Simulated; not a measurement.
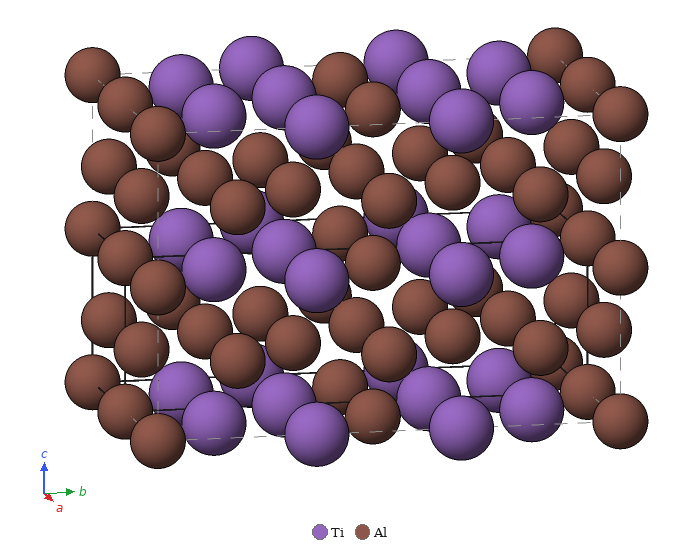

The crystal in a spheres-only representation, seen slightly off an axis. The picture spans 2×1×2 cells, one conventional unit cell being drawn with solid lines.

TiAl$_{2}$, space group Cmmm (No. 65), a = 3.91 Å, b = 12.07 Å, c = 3.99 Å, α = 90.00°, β = 90.00°, γ = 90.00°.

Results below were computed with an electronic-structure code, DFT r2SCAN, scalar-relativistic, plane waves, PAW; the settings were wavefunction cutoff 500 eV, k-points about 0.17 Å⁻¹ apart, Gaussian smearing of 0.1 eV, no spin polarisation.

### Is the electronic structure metallic or gapped?

No gap: in this calculation bands cross the Fermi level.

### What is the pressure at this volume?

The computed pressure is 0.0 GPa, close to zero.

The structure was taken from a structure as deposited in the Crystallography Open Database. Earlier steps of the study may have refined or changed the cell and positions. It went into a calculation with the program.

A run of the r2SCAN single point behind this (6 atoms in its input) took 4.2 min of wall time on one thread of Arm Neoverse V1, with a peak memory of 1.5 GiB. The host was shared, and the program was a development build.
